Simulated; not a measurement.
Run report: H2O, single-point calculation

System: H2O (molecule in a box, 6 atoms in the cell).
Method: DFT PBE+D3(BJ), scalar-relativistic, plane waves, PAW, no spin polarisation.

The structure derives from an entry of the Crystallography Open Database. It belongs to a series of runs on one base structure; here: the molecular layer at its places in the relaxed adsorbed structure. Figures and captions count atoms from 1; the log counts them from 0 in places.

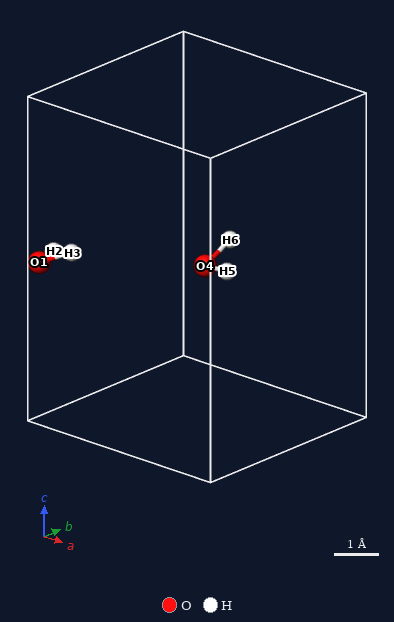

Fig. 1: The structure (ball-and-stick view of the cell of the calculation, with the vacuum cut short, seen slightly off an axis; atoms are numbered from 1 in the order of the input).

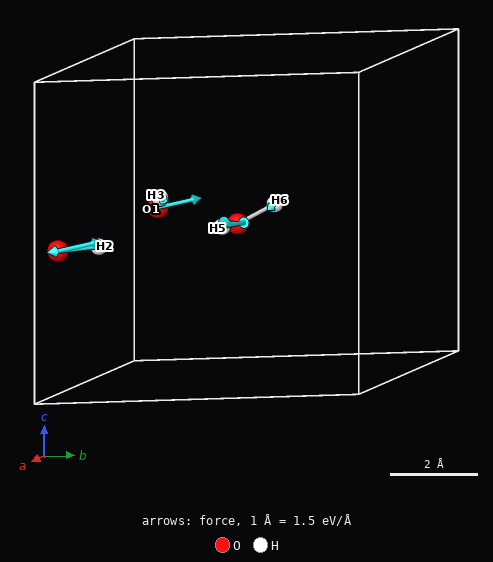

Fig. 2: Forces on the atoms as teal arrows (ball-and-stick view of the cell of the calculation, with the vacuum cut short, seen slightly off an axis; bonded neighbours outside the cell are drawn too; atoms are numbered from 1 in the order of the input). The largest act on H2 (2.07 eV/Å); H5 (2.02 eV/Å); O1 (1.69 eV/Å); O4 (1.64 eV/Å). The geometry is not a stationary point of this energy.

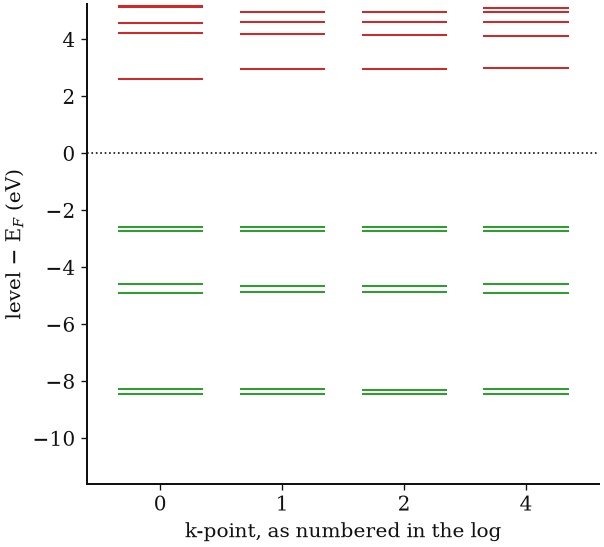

Fig. 3: Kohn–Sham levels near the Fermi level (dotted) at the few k-points that the log prints; levels within 0.02 eV of each other stand side by side. Among these points the highest filled and lowest empty levels are 5.19 eV apart, which is the gap on the mesh.

The input and output of the run follow.

**The input**
```yaml
crystal:
  lattice:
    - [7.7102570176, 0.0, 0.0]
    - [-3.8551285088, 6.6772784469, 0.0]
    - [0.0, 0.0, 25.6885233045]
  atoms:
    - { symbol: O, position: [0.0016613383, 0.0730287205, 0.6538774101] }
    - { symbol: H, position: [-0.0203981898, 0.1923630563, 0.655764969] }
    - { symbol: H, position: [0.1368203964, 0.1215252126, 0.6674449281] }
    - { symbol: O, position: [0.553354519, 0.4896944216, 0.6570870968] }
    - { symbol: H, position: [0.6801707526, 0.4807809331, 0.6595814905] }
    - { symbol: H, position: [0.5836145408, 0.6130782028, 0.6752615639] }
basis:
  ecutwfc: 420
kpoints:
  mp_grid: { grid: [3, 3, 1] }
hamiltonian:
  xc: pbe
  dispersion: d3bj
scf:
  occupations: { method: gaussian, width: 0.05 }
output:
  forces: true
  eigenvalues: true
  write_density: true
  volumetric_format: npy
efield:
  axis: 3
  dipole_correction: true
  ramp_width: 0.04
```

Run as:
```bash
dft run input.yaml --threads 2 --pin off --max-ram 5120MiB --backend cpu --events-out ev --progress --plain --runs-dir out
```

**Output**
```
Engine: dft, aarch64-unknown-linux-gnu
Pseudopotentials: kind: paw
Pseudopotential: O, paw, valence charge 6, recommended cutoff 420 eV (normal), O.paw
Pseudopotential: H, paw, valence charge 1, recommended cutoff 420 eV (normal), H.paw
Functional definition: PBE
  parameter kappa = 0.804
  parameter beta = 0.06672455060314922
  exchange = pbe_x(kappa = kappa, mu = beta*pi^2/3)
  correlation = pbe_c(beta = beta)
Crystal: 6 atoms, lattice volume = 1322.536 Å³
Basis set: ecut = 420 eV, 25807 PW (Γ), exchange–correlation on 108×108×360 points (8 copies of the dense FFT grid, shifted against one another)
Bands: 14, of which v1, the nominal top of the filled ones, is band 8 counted from 1 (7 counted from 0)
Symmetry: 1 space group operations
Space group: P1 (ITA 1), of the structure as read, at distance tolerance 1.1e-4 Å
k-points: 5 of 9 (time reversal used)
Non-local potential: O, projectors of the file, l = 0: 2, l = 1: 2, l = 2: 1
Non-local potential: H, projectors of the file, l = 0: 2, l = 1: 1
PAW form: soft (Blöchl's): semilocal exchange-correlation on the pseudo side does not see the compensation charge
PAW one-centre angular grid: O, 110 points (default); XC on 64 Gauss nodes
PAW one-centre angular grid: H, 110 points (default); XC on 64 Gauss nodes
Initial density: superposition of atomic densities (neutral atoms: chi_scale 0, normalization atom), corrected by the library's trained network
Initial wavefunctions: pseudopotential atomic-orbital guess
Functional: x = pbe(κ = 0.804, μ = 0.2195149727645171), c = pbe(β = 0.06672455060314922)
SCF iter   1: F=—  HF=-1198.477892 eV  |F-HF|=—  |Δ(HF+E_count)|=         —  Δρ=4.46e-4  dr2=3.52e-3  ethr=1.77e-3  p=0.247 e·Å  D=3.38e-2 V/Å  ΔV_dip=-0.87 eV  dr2_dipole=1.04e-6  V_vac-E_F(+/−)=4.25/5.12 eV  ⟨swp⟩=9.0  Hψ=578  notcnv=0
efield: sawtooth ramp at fractional position 0.1446 (placed from the atoms, in the widest stretch of the axis that holds none; the zero of the levels goes with the place), width 0.0400; the density the first Hamiltonian is built on has a dipole p = 0.247 e·Å; the dipole correction subtracts the counter field D = 3.38e-2 V/Å, which shifts the + side's vacuum level by -0.87 eV against the − side's; the planar-averaged density in the ramp window peaks in size at 1.8e-7 e/Å³
preconditioner: auto → Resta (q_TF=auto, 1.307 Å⁻¹)  ε∞=1.1  [insulator: Δε(μ)=5.271 eV  Ē_g=9.810 eV  σ=0.050 eV  W_gap=1.00  n_scr=52 (ndim 8)  ℏωp=3.5 eV  f_vac=0.895  D(μ)=0.00/eV (n_scr^D=0)  ε∞_Penn≈1.1  vacuum switching on, ρ_ref=7.0e-3 e/Å³]
SCF iter   2: F=—  HF=-1198.477538 eV  |F-HF|=—  |Δ(HF+E_count)|=   3.53e-4  Δρ=2.48e-4  dr2=7.94e-4  ethr=2.20e-5  p=0.249 e·Å  D=3.40e-2 V/Å  ΔV_dip=-0.87 eV  dr2_dipole=2.31e-6  V_vac-E_F(+/−)=4.19/5.07 eV  ⟨swp⟩=2.0  Hψ=161  notcnv=0  defer=6
SCF iter   3: F=—  HF=-1198.477759 eV  |F-HF|=—  |Δ(HF+E_count)|=   2.21e-4  Δρ=1.44e-4  dr2=2.33e-4  ethr=4.96e-6  p=0.252 e·Å  D=3.45e-2 V/Å  ΔV_dip=-0.89 eV  dr2_dipole=1.70e-7  V_vac-E_F(+/−)=4.18/5.06 eV  ⟨swp⟩=2.0  Hψ=125  notcnv=0  defer=6
SCF iter   4: F=—  HF=-1198.477801 eV  |F-HF|=—  |Δ(HF+E_count)|=   4.19e-5  Δρ=3.20e-5  dr2=1.14e-5  ethr=1.46e-6  p=0.254 e·Å  D=3.47e-2 V/Å  ΔV_dip=-0.89 eV  dr2_dipole=2.20e-8  V_vac-E_F(+/−)=4.16/5.05 eV  ⟨swp⟩=2.0  Hψ=126  notcnv=0  defer=6
SCF iter   5: F=—  HF=-1198.477833 eV  |F-HF|=—  |Δ(HF+E_count)|=   3.18e-5  Δρ=7.69e-6  dr2=5.86e-7  ethr=7.11e-8  p=0.254 e·Å  D=3.48e-2 V/Å  ΔV_dip=-0.89 eV  dr2_dipole=6.15e-11  V_vac-E_F(+/−)=4.16/5.06 eV  ⟨swp⟩=2.0  Hψ=133  notcnv=0  defer=7
SCF iter   6: F=—  HF=-1198.477836 eV  |F-HF|=—  |Δ(HF+E_count)|=   3.14e-6  Δρ=4.62e-6  dr2=1.69e-7  ethr=6.25e-10  p=0.254 e·Å  D=3.48e-2 V/Å  ΔV_dip=-0.89 eV  dr2_dipole=2.21e-10  V_vac-E_F(+/−)=4.16/5.06 eV  ⟨swp⟩=16.6  Hψ=514  notcnv=0
SCF iter   7: F=-1198.477836 eV  HF=-1198.477836 eV  |F-HF|=1.74e-8  |Δ(HF+E_count)|=   3.45e-7  Δρ=8.82e-7  dr2=4.34e-9  ethr=6.25e-10  p=0.254 e·Å  D=3.48e-2 V/Å  ΔV_dip=-0.89 eV  dr2_dipole=7.43e-13  V_vac-E_F(+/−)=4.16/5.06 eV  ⟨swp⟩=10.2  Hψ=402  notcnv=0
SCF 1 converged in 7 iterations: F = -1198.477836 eV  dr2 = 4.34e-9
  greatest PAW one-centre occupation: 0.866 electrons in one spin orbital (limit 2), on the O atom at site 3 (counted from 0), in its partial waves of l = 0
SCF converged after 7 iterations
Free energy (F): -1198.477836 eV
Harris-Foulkes:  -1198.477836 eV  (|F-HF|=1.74e-8)
Internal energy: -1198.477836 eV  (E = F + TS)
E sigma→0 (E₀):  -1198.477836 eV
Fermi energy:    -4.388858 eV
Dipole field:    D = 0.034786 V/Å  (p = 0.254240 e·Å, saw-weighted, corrected)
Work function:   Φ+ = 4.1631 eV   Φ− = 5.0567 eV
Levels:          The Fermi level and band energies are counted from a zero that moves with the ramp; work functions are not
--- Per-component energies (eV) ---
  E_band       = -215.167533
  E_kinetic    = 400.946372
  E_local      = -3301.607426  (includes V_loc(G=0)·N_el)
  E_nonlocal   = 102.615565
  E_hartree    = 1443.865312
  E_xc         = -180.407444
  E_vxc        = -230.380745  (∫ρ·V_xc dr)
  E_paw        = -318.699472  (= ΣΔE_a)
  E_vpaw       = -74.577289  (= ΣTr[D̂ρ^β])
  E_aug_tail   = 0.000048  (compensation charges beyond the density's cutoff)
  E_efield     = 0.004422  (sawtooth field / dipole correction)
  E_vefield    = 0.106488  (∫n·V_field dr)
  E_ewald      = 654.840159
  E_disp       = -0.035373  (pairwise vdW)
  E_smearing   = -0.000000  (= −TS)
  E_closure    = 0.000000  (closes the sum)
  Σ components = -1198.477836   (vs F -1198.477836, Δ=0.00e0)
--- Forces (eV/Å), atoms counted from 1 ---
  atom   1  O     -1.03699975     1.31198342     0.27067199
  atom   2  H      1.45363799    -1.47092279    -0.07757295
  atom   3  H     -0.37796457     0.17049351    -0.19472226
  atom   4  O      1.60632905    -0.15748755     0.28944021
  atom   5  H     -1.99164137     0.33898647    -0.07913095
  atom   6  H      0.34660318    -0.19304342    -0.20870162
  max |Σ_I F_I| component: 3.55e-5 eV/Å
--- Band table (eV; the first three rows and the last of 5) ---
  k-point 0: bands = ["-24.9185", "-24.7623", "-12.8334", "-12.6781", "-9.2889", "-8.9892", "-7.1236", "-6.9835", "-1.7949", "-0.1704", "0.1923", "0.7515", "0.7918", "0.8849"]
  k-point 1: bands = ["-24.9180", "-24.7628", "-12.8336", "-12.6782", "-9.2420", "-9.0376", "-7.1284", "-6.9860", "-1.4360", "-0.2012", "0.2206", "0.5598", "0.9117", "1.0785"]
  k-point 2: bands = ["-24.9180", "-24.7628", "-12.8335", "-12.6783", "-9.2435", "-9.0359", "-7.1280", "-6.9863", "-1.4201", "-0.2339", "0.2165", "0.5630", "0.9265", "1.0703"]
  k-point 4: bands = ["-24.9184", "-24.7623", "-12.8345", "-12.6775", "-9.2923", "-8.9863", "-7.1238", "-6.9832", "-1.3915", "-0.2791", "0.2097", "0.5568", "0.6998", "1.1338"]
```

**Summary**

- outcome: converged
- electrons treated: 16
- free energy: −1198.4778 eV
- Fermi energy: −4.389 eV
- gap on the k-point mesh: 5.19 eV
- largest force (length of the vector): 2.069 eV/Å
- hardware: 2 threads of Arm Neoverse V1, 24 GiB of memory available, shared host
- wall time: 7.8 s (CPU time 15 s)
- peak memory: 0.94 GiB
